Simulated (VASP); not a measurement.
Geometry relaxation, with input and output: Bi$_{2}$Ru$_{2}$O$_{7}$ (part 3 of 5)

Continued. System: Bi$_{2}$Ru$_{2}$O$_{7}$ (Fd-3m, 22 atoms in the cell). Method: Kohn-Sham DFT of a periodic cell, PBEsol, VASP PAW PBE potentials, recommended, no spin polarisation (VASP 6.6.1); cutoff 600 eV, 6×6×6 k-mesh, methfessel-paxton of 0.1 eV. The structure derives from a Materials Project entry.

Geometry of the input (Å; fractional positions):
```
0.0000  5.1405  5.1405
5.1405  0.0000  5.1405
5.1405  5.1405  0.0000
Bi 0.6250  0.6250  0.1250
Bi 0.6250  0.1250  0.6250
Bi 0.1250  0.6250  0.6250
Bi 0.6250  0.6250  0.6250
Ru 0.1250  0.1250  0.6250
Ru 0.1250  0.6250  0.1250
Ru 0.6250  0.1250  0.1250
Ru 0.1250  0.1250  0.1250
O  0.7500  0.7500  0.7500
O  0.5000  0.5000  0.5000
O  0.0462  0.4538  0.0462
O  0.7962  0.2038  0.7962
O  0.0462  0.0462  0.4538
O  0.4538  0.0462  0.0462
O  0.0462  0.4538  0.4538
O  0.4538  0.4538  0.0462
O  0.4538  0.0462  0.4538
O  0.2038  0.7962  0.7962
O  0.7962  0.2038  0.2038
O  0.2038  0.7962  0.2038
O  0.7962  0.7962  0.2038
O  0.2038  0.2038  0.7962
```

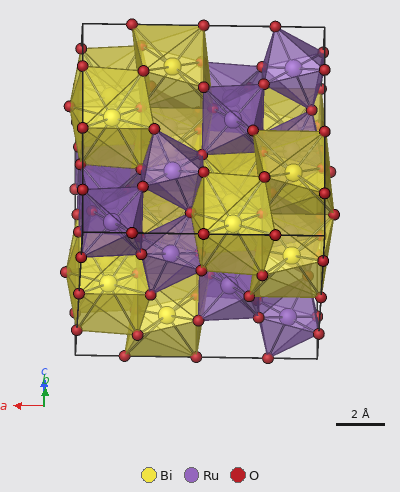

The structure as given in the input (polyhedral view of the cell 4 times as large as that of the calculation, set on its symmetry axes, seen at an oblique angle; polyhedra are completed across the faces of the cell).

**Parts of OUTCAR, continued**
```
 -----------------------------------------------------------------------------------
      3.84137      3.84137      6.40228        -0.000000     -0.000000     -0.000000
      3.84137      6.40228      3.84137        -0.000000     -0.000000     -0.000000
      6.40228      3.84137      3.84137        -0.000000     -0.000000     -0.000000
      6.40228      6.40228      6.40228        -0.000000     -0.000000     -0.000000
      3.84137      3.84137      1.28046        -0.000000     -0.000000     -0.000000
      3.84137      1.28046      3.84137        -0.000000     -0.000000     -0.000000
      1.28046      3.84137      3.84137        -0.000000     -0.000000     -0.000000
      1.28046      1.28046      1.28046        -0.000000     -0.000000     -0.000000
      7.68273      7.68273      7.68273        -0.000000     -0.000000     -0.000000
      5.12182      5.12182      5.12182        -0.000000     -0.000000     -0.000000
      2.56091      0.47635      2.56091        -0.000000      0.050343     -0.000000
      5.12182      8.15908      5.12182        -0.000000      0.050343     -0.000000
      2.56091      2.56091      0.47635        -0.000000     -0.000000      0.050343
      0.47635      2.56091      2.56091         0.050343     -0.000000     -0.000000
      4.64547      2.56091      2.56091        -0.050343     -0.000000     -0.000000
      2.56091      2.56091      4.64547        -0.000000     -0.000000     -0.050343
      2.56091      4.64547      2.56091        -0.000000     -0.050343     -0.000000
      8.15908      5.12182      5.12182         0.050343     -0.000000     -0.000000
      2.08456      5.12182      5.12182        -0.050343     -0.000000     -0.000000
      5.12182      2.08456      5.12182        -0.000000     -0.050343     -0.000000
      5.12182      5.12182      8.15908        -0.000000     -0.000000      0.050343
      5.12182      5.12182      2.08456        -0.000000     -0.000000     -0.050343
 -----------------------------------------------------------------------------------
    total drift:                                0.000000      0.000000      0.000000

  FREE ENERGIE OF THE ION-ELECTRON SYSTEM (eV)
  ---------------------------------------------------
  free  energy   TOTEN  =      -156.9953879677 eV

  energy  without entropy=     -157.0028681278  energy(sigma->0) =     -156.99788135

--------------------------------------- Ionic step        5  -------------------------------------------

 number of electron     200.0000018 magnetization

------------------------ aborting loop because EDIFF is reached ----------------------------------------

  FORCE on cell =-STRESS in cart. coord.  units (eV):
  Direction    XX          YY          ZZ          XY          YZ          ZX
  --------------------------------------------------------------------------------------
  -------------------------------------------------------------------------------------
  Total        0.1362425      0.1362425      0.1362425     -0.0000000      0.0000000      0.0000000
  in kB        0.8118512      0.8118512      0.8118512     -0.0000000      0.0000000      0.0000000
  external PRESSURE =       0.8118512 kB  Pullay stress =       0.0000000 kB

 VOLUME and BASIS-vectors are now :
 -----------------------------------------------------------------------------
  energy-cutoff  :      600.00
  volume of cell :      268.87
      direct lattice vectors                 reciprocal lattice vectors
     0.000000000  5.122778111  5.122778111    -0.097603290  0.097603290  0.097603290
     5.122778111 -0.000000000  5.122778111     0.097603290 -0.097603290  0.097603290
     5.122778111  5.122778111 -0.000000000     0.097603290  0.097603290 -0.097603290

 POSITION                                       TOTAL-FORCE (eV/Angst)
 -----------------------------------------------------------------------------------
      3.84208      3.84208      6.40347         0.000000      0.000000      0.000000
      3.84208      6.40347      3.84208         0.000000      0.000000      0.000000
      6.40347      3.84208      3.84208         0.000000      0.000000      0.000000
      6.40347      6.40347      6.40347         0.000000      0.000000      0.000000
      3.84208      3.84208      1.28069         0.000000      0.000000      0.000000
      3.84208      1.28069      3.84208         0.000000      0.000000      0.000000
      1.28069      3.84208      3.84208         0.000000      0.000000      0.000000
      1.28069      1.28069      1.28069         0.000000      0.000000      0.000000
      7.68417      7.68417      7.68417         0.000000      0.000000      0.000000
      5.12278      5.12278      5.12278         0.000000      0.000000      0.000000
      2.56139      0.47874      2.56139        -0.000000      0.028856      0.000000
      5.12278      8.16291      5.12278         0.000000      0.028856      0.000000
      2.56139      2.56139      0.47874        -0.000000      0.000000      0.028856
      0.47874      2.56139      2.56139         0.028856      0.000000      0.000000
      4.64404      2.56139      2.56139        -0.028856      0.000000      0.000000
      2.56139      2.56139      4.64404        -0.000000      0.000000     -0.028856
      2.56139      4.64404      2.56139        -0.000000     -0.028856      0.000000
      8.16291      5.12278      5.12278         0.028856      0.000000      0.000000
      2.08265      5.12278      5.12278        -0.028856      0.000000      0.000000
      5.12278      2.08265      5.12278         0.000000     -0.028856      0.000000
      5.12278      5.12278      8.16291         0.000000      0.000000      0.028856
      5.12278      5.12278      2.08265         0.000000      0.000000     -0.028856
 -----------------------------------------------------------------------------------
    total drift:                                0.000000      0.000000      0.000000

  FREE ENERGIE OF THE ION-ELECTRON SYSTEM (eV)
  ---------------------------------------------------
  free  energy   TOTEN  =      -156.9965885059 eV

  energy  without entropy=     -157.0037443597  energy(sigma->0) =     -156.99897379

--------------------------------------- Ionic step        6  -------------------------------------------

 number of electron     200.0000015 magnetization

 Free energy of the ion-electron system (eV)
  ---------------------------------------------------
  ext. energy  EPLUGINS =         0.00000000
  ---------------------------------------------------
  free energy    TOTEN  =      -156.99718632 eV

  energy without entropy =     -157.00399910  energy(sigma->0) =     -156.99945725

 E-fermi :   7.7897     XC(G=0): -11.8978     alpha+bet :-13.7464

 val. band max:        7.7733776449   @ k =  -0.3333   0.3333   0.0000
 cond. band min:       7.8451810475   @ k =   0.5000   0.5000   0.0000
 fundamental gap:      0.0718034027
 Fermi energy:         7.7897061352

 k-point     1 :       0.0000    0.0000    0.0000
  band No.  band energies     occupation
      1     -35.6423      2.00000
      2     -35.6423      2.00000
      3     -35.6356      2.00000
      4     -35.6356      2.00000
      5     -35.6356      2.00000
      6     -35.6098      2.00000
      7     -35.6098      2.00000
      8     -35.6098      2.00000
      9     -35.3529      2.00000
     10     -35.3057      2.00000
     11     -35.3057      2.00000
     12     -35.3057      2.00000
     13     -16.1148      2.00000
     14     -15.4519      2.00000
     15     -15.4519      2.00000
     16     -15.4519      2.00000
     17     -15.4392      2.00000
     18     -15.4392      2.00000
     19     -15.3849      2.00000
     20     -15.3849      2.00000
     21     -15.3849      2.00000
     22     -15.3395      2.00000
     23     -15.3395      2.00000
     24     -15.3395      2.00000
     25     -15.3308      2.00000
     26     -15.3308      2.00000
     27     -15.3136      2.00000
     28     -15.3136      2.00000
     29     -15.3136      2.00000
     30     -15.2651      2.00000
     31     -15.2651      2.00000
     32     -15.2651      2.00000
     33     -12.4310      2.00000
     34     -11.8497      2.00000
     35     -11.0693      2.00000
     36     -11.0693      2.00000
     37     -11.0693      2.00000
     38     -10.6339      2.00000
     39     -10.6339      2.00000
     40     -10.6303      2.00000
     41     -10.6085      2.00000
     42     -10.6085      2.00000
     43     -10.4757      2.00000
     44     -10.4757      2.00000
     45     -10.4757      2.00000
     46     -10.0497      2.00000
     47      -3.6623      2.00000
     48      -3.6623      2.00000
     49      -3.6623      2.00000
     50      -1.8319      2.00000
     51       0.4484      2.00000
     52       0.4484      2.00000
     53       0.4484      2.00000
     54       0.7758      2.00000
     55       0.7758      2.00000
     56       0.7758      2.00000
     57       0.8271      2.00000
     58       0.8271      2.00000
     59       0.8271      2.00000
     60       2.1962      2.00000
     61       2.1962      2.00000
     62       2.1962      2.00000
     63       2.4009      2.00000
     64       2.4009      2.00000
     65       2.4009      2.00000
     66       2.6894      2.00000
     67       2.8346      2.00000
     68       2.9657      2.00000
     69       2.9657      2.00000
     70       3.0753      2.00000
     71       3.0753      2.00000
     72       3.0753      2.00000
     73       3.3404      2.00000
     74       3.3404      2.00000
     75       4.0205      2.00000
     76       4.0205      2.00000
     77       4.0205      2.00000
     78       4.0768      2.00000
     79       4.0768      2.00000
     80       4.0768      2.00000
     81       4.2251      2.00000
     82       4.2251      2.00000
     83       4.2251      2.00000
     84       4.3124      2.00000
     85       4.3124      2.00000
     86       4.3124      2.00000
     87       5.1936      2.00000
     88       5.1936      2.00000
     89       5.1936      2.00000
     90       5.4044      2.00000
     91       5.4044      2.00000
     92       5.4044      2.00000
     93       6.5994      2.00000
     94       6.5994      2.00000
     95       7.0174      2.00000
     96       7.0174      2.00000
     97       7.0174      2.00000
     98       7.6565      2.06788
     99       7.6565      2.06788
    100       7.6565      2.06788
    101       8.2262     -0.00000
    102       9.0929     -0.00000
    103       9.0929     -0.00000
    104       9.0929     -0.00000
    105       9.5436     -0.00000
    106      10.4425      0.00000
    107      10.4425      0.00000
    108      10.9320      0.00000
    109      10.9320      0.00000
    110      10.9320      0.00000
    111      11.0306      0.00000
    112      11.0306      0.00000

 k-point     2 :       0.1667    0.0000    0.0000
  band No.  band energies     occupation
      1     -35.6414      2.00000
      2     -35.6414      2.00000
      3     -35.6354      2.00000
      4     -35.6346      2.00000
      5     -35.6346      2.00000
      6     -35.6115      2.00000
      7     -35.6115      2.00000
      8     -35.6098      2.00000
      9     -35.3506      2.00000
     10     -35.3082      2.00000
     11     -35.3058      2.00000
     12     -35.3058      2.00000
     13     -16.0850      2.00000
     14     -15.4732      2.00000
     15     -15.4480      2.00000
     16     -15.4480      2.00000
     17     -15.4330      2.00000
     18     -15.4330      2.00000
     19     -15.3899      2.00000
     20     -15.3812      2.00000
     21     -15.3812      2.00000
     22     -15.3543      2.00000
     23     -15.3396      2.00000
     24     -15.3396      2.00000
     25     -15.3313      2.00000
     26     -15.3313      2.00000
     27     -15.3158      2.00000
     28     -15.3158      2.00000
     29     -15.3135      2.00000
     30     -15.2747      2.00000
     31     -15.2747      2.00000
     32     -15.2651      2.00000
     33     -12.3710      2.00000
     34     -11.8392      2.00000
     35     -11.1071      2.00000
     36     -11.0679      2.00000
     37     -11.0679      2.00000
     38     -10.7482      2.00000
     39     -10.6447      2.00000
     40     -10.6447      2.00000
     41     -10.6378      2.00000
     42     -10.6378      2.00000
     43     -10.4415      2.00000
     44     -10.4415      2.00000
     45     -10.3729      2.00000
     46     -10.0819      2.00000
     47      -3.6227      2.00000
     48      -3.6227      2.00000
     49      -3.5760      2.00000
     50      -1.9260      2.00000
     51       0.4669      2.00000
     52       0.4669      2.00000
     53       0.6305      2.00000
     54       0.6359      2.00000
     55       0.6359      2.00000
     56       0.7500      2.00000
     57       0.8977      2.00000
     58       1.0254      2.00000
     59       1.0255      2.00000
     60       1.8491      2.00000
     61       1.8491      2.00000
     62       2.0870      2.00000
     63       2.3790      2.00000
     64       2.3790      2.00000
     65       2.4182      2.00000
     66       2.4688      2.00000
     67       2.7476      2.00000
     68       2.9660      2.00000
     69       2.9660      2.00000
     70       3.1518      2.00000
     71       3.1518      2.00000
     72       3.3550      2.00000
     73       3.3550      2.00000
     74       3.4164      2.00000
     75       3.6040      2.00000
     76       3.7086      2.00000
     77       3.7086      2.00000
     78       4.0184      2.00000
     79       4.0184      2.00000
     80       4.2234      2.00000
     81       4.4481      2.00000
     82       4.4541      2.00000
     83       4.4541      2.00000
     84       4.5646      2.00000
     85       4.6919      2.00000
     86       4.6919      2.00000
     87       4.9416      2.00000
     88       5.0282      2.00000
     89       5.0282      2.00000
     90       5.2493      2.00000
     91       5.4928      2.00000
     92       5.4928      2.00000
     93       6.7739      2.00000
     94       6.7739      2.00000
     95       7.1193      2.00000
     96       7.1193      2.00000
     97       7.1902      2.00000
     98       7.5011      2.00035
     99       7.6272      2.04379
    100       7.6272      2.04379
    101       8.2165     -0.00000
    102       8.9390     -0.00000
    103       8.9390     -0.00000
    104       9.0271     -0.00000
    105       9.7206     -0.00000
    106      10.3888      0.00000
    107      10.3888      0.00000
    108      10.6406      0.00000
    109      10.7022      0.00000
    110      10.7022      0.00000
    111      11.1142      0.00000
    112      11.1142      0.00000

 k-point     3 :       0.3333    0.0000    0.0000
  band No.  band energies     occupation
      1     -35.6402      2.00000
      2     -35.6402      2.00000
      3     -35.6350      2.00000
      4     -35.6310      2.00000
      5     -35.6310      2.00000
      6     -35.6161      2.00000
      7     -35.6161      2.00000
      8     -35.6098      2.00000
      9     -35.3450      2.00000
     10     -35.3143      2.00000
     11     -35.3060      2.00000
     12     -35.3060      2.00000
     13     -16.0111      2.00000
     14     -15.5507      2.00000
     15     -15.4428      2.00000
     16     -15.4428      2.00000
     17     -15.4154      2.00000
     18     -15.4154      2.00000
     19     -15.3990      2.00000
     20     -15.3709      2.00000
     21     -15.3709      2.00000
     22     -15.3638      2.00000
     23     -15.3400      2.00000
     24     -15.3400      2.00000
     25     -15.3334      2.00000
     26     -15.3334      2.00000
     27     -15.3199      2.00000
     28     -15.3199      2.00000
     29     -15.3134      2.00000
     30     -15.2990      2.00000
     31     -15.2990      2.00000
     32     -15.2651      2.00000
     33     -12.2034      2.00000
     34     -11.8520      2.00000
     35     -11.2832      2.00000
     36     -11.0646      2.00000
     37     -11.0646      2.00000
     38     -10.7307      2.00000
     39     -10.6787      2.00000
     40     -10.6787      2.00000
     41     -10.6645      2.00000
     42     -10.6645      2.00000
     43     -10.3934      2.00000
     44     -10.3934      2.00000
     45     -10.3672      2.00000
     46     -10.1132      2.00000
     47      -3.5404      2.00000
     48      -3.5404      2.00000
     49      -3.3819      2.00000
     50      -2.1147      2.00000
     51       0.3552      2.00000
     52       0.3552      2.00000
     53       0.6808      2.00000
     54       0.6808      2.00000
     55       0.7015      2.00000
     56       0.8121      2.00000
     57       1.2199      2.00000
     58       1.2713      2.00000
     59       1.2713      2.00000
     60       1.5951      2.00000
     61       1.5951      2.00000
     62       1.9749      2.00000
     63       2.0938      2.00000
     64       2.0938      2.00000
     65       2.1865      2.00000
     66       2.6445      2.00000
     67       2.7896      2.00000
     68       2.7896      2.00000
     69       2.8445      2.00000
     70       2.8859      2.00000
     71       2.8859      2.00000
     72       3.1301      2.00000
     73       3.2387      2.00000
     74       3.3849      2.00000
     75       3.3849      2.00000
     76       3.7906      2.00000
     77       3.7906      2.00000
     78       4.1096      2.00000
     79       4.1096      2.00000
     80       4.2592      2.00000
     81       4.6223      2.00000
     82       4.6223      2.00000
     83       4.6250      2.00000
     84       4.8542      2.00000
     85       4.9222      2.00000
     86       4.9222      2.00000
     87       5.0239      2.00000
     88       5.0797      2.00000
     89       5.0797      2.00000
     90       5.0869      2.00000
     91       5.7499      2.00000
     92       5.7499      2.00000
     93       6.9424      2.00000
     94       6.9424      2.00000
     95       7.1353      2.00000
```

Cost: the PBEsol cell relaxation behind this (22 atoms in its input) took 6.9 min of wall time on 8 MPI ranks of Intel Xeon 6975P-C (Granite Rapids). Launch command: `mpirun -np 8 vasp_std > vasp.out`. The host was shared with other jobs, which can slow a run.
